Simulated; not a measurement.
Start from this file.

```cif
data_structure
_symmetry_space_group_name_H-M 'P 4/m m m'
_symmetry_Int_Tables_number 123
_cell_length_a 3.7959
_cell_length_b 3.7959
_cell_length_c 3.8505
_cell_angle_alpha 90.000
_cell_angle_beta 90.000
_cell_angle_gamma 90.000
_cell_volume 55.48
loop_
_atom_site_label
_atom_site_type_symbol
_atom_site_symmetry_multiplicity
_atom_site_Wyckoff_symbol
_atom_site_fract_x
_atom_site_fract_y
_atom_site_fract_z
_atom_site_occupancy
Cs1 Cs 1 a 0.00000 0.00000 0.00000 1
H1 H 1 d 0.50000 0.50000 0.50000 1
```

Before looking at a picture, describe the arrangement of atoms.

The formula is CsH. Strictly the space group is P4/mmm (No. 123, within 0.01 Å). It is a distorted form of a primitive cubic structure, space group Pm-3m (No. 221) within 0.25 Å: caesium chloride (CsCl, B2) type. Content of the cell: 1 Cs, 1 H (Z = 1). Cs is coordinated by eight H in a cubic arrangement at 3.30 Å. Each H atom is coordinated by eight Cs in a cubic arrangement at 3.30 Å. The bonds build a three-dimensional framework.

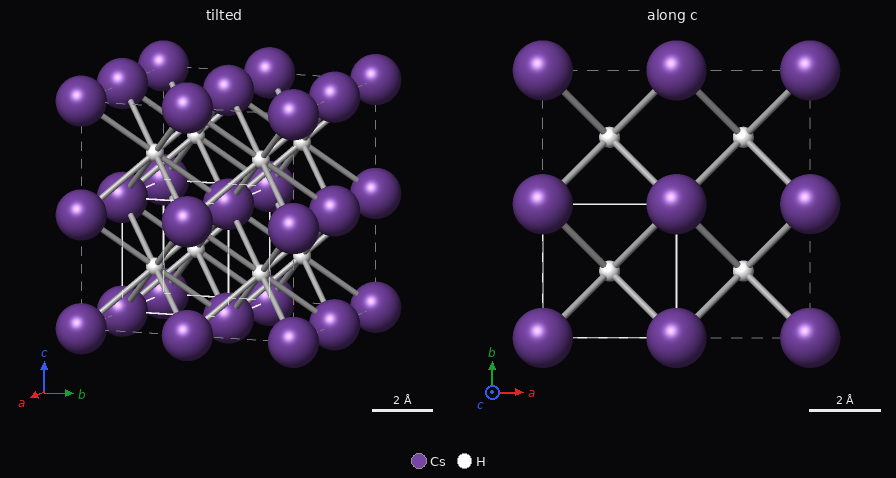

A ball-and-stick rendering, viewed slightly off an axis and along the c axis. A 2×2×2 array of cells is drawn; the unit cell has the solid edges. Colours: caesium purple, hydrogen white.

The structure was taken from a structure listed in the Materials Project. Later steps of the study changed the cell or its atoms. It went into a calculation with the program.

Timing: the run behind this (2 atoms in its input, 3 SCF iterations) took 2.3 s on one thread (processor not recorded). The program was a development build.
